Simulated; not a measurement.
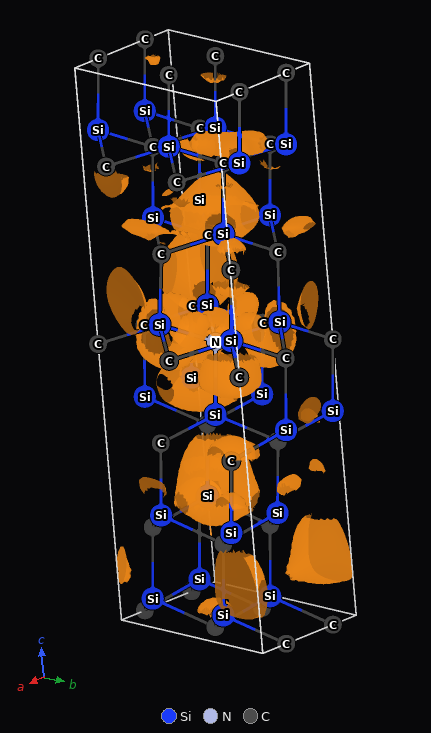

Figure 1: N on a carbon site in SiC (48-site supercell, charge +1 at the neutral defect's positions). Change of density from the neutral defect, for each electron removed, positive where density is lost: orange surfaces at +0.005, none at −0.005 1/Å³, in the supercell (defect at the centre) seen slightly off an axis (the regions close to the nuclei are left out). Cores are masked to 0.8 Å (Si), 0.6 Å (N) and 0.6 Å (C).

Host space group Cmc2_1; k mesh 2×2×2, Gaussian smearing of 0.05 eV; spin-polarised; the charge is compensated by a uniform background, with no correction for the cell's size. Periodic copies of the defect are only 6.2 Å apart, so its states may overlap. The defect started at one place with small seeded moments; other sites and spin states weren't tried.

Method: DFT PBE, scalar-relativistic, plane waves, PAW.

Core electrons are frozen (PAW), so the fields are smoothed inside the atomic spheres.

**Where does the charge come from or go?**

The map is the change of the whole density, so it holds the host's screening as well as the carrier: about 15 % of it stands above the even share that like atoms far from the site hold, and under 10 % lies on the five atoms within 2.0 Å of the site, out of 48.
Shares are sums over atomic cells sized by the Bader volumes.
Neither charge state keeps a moment in this calculation; in the one with an odd electron count both spins share partly filled bands, which isn't shown to be the ground state.
The neutral cell has no gap at its Fermi level: its highest electrons sit in a partly filled band, so moments needn't be whole; PBE's narrow gaps, its spreading of carriers and the small cell can add to this.

Run times: 4 timed runs behind this (inputs of 48 atoms) took 2.9 s to 2.4 min of wall time each, on 4 threads of Intel Xeon 6975P-C (Granite Rapids). Launch command: `dft run input.yaml --threads 4 --pin off --max-ram 10240MiB --backend cpu --events-out ev --progress --plain --runs-dir out`. The machines were shared with other jobs. The program was a development build.
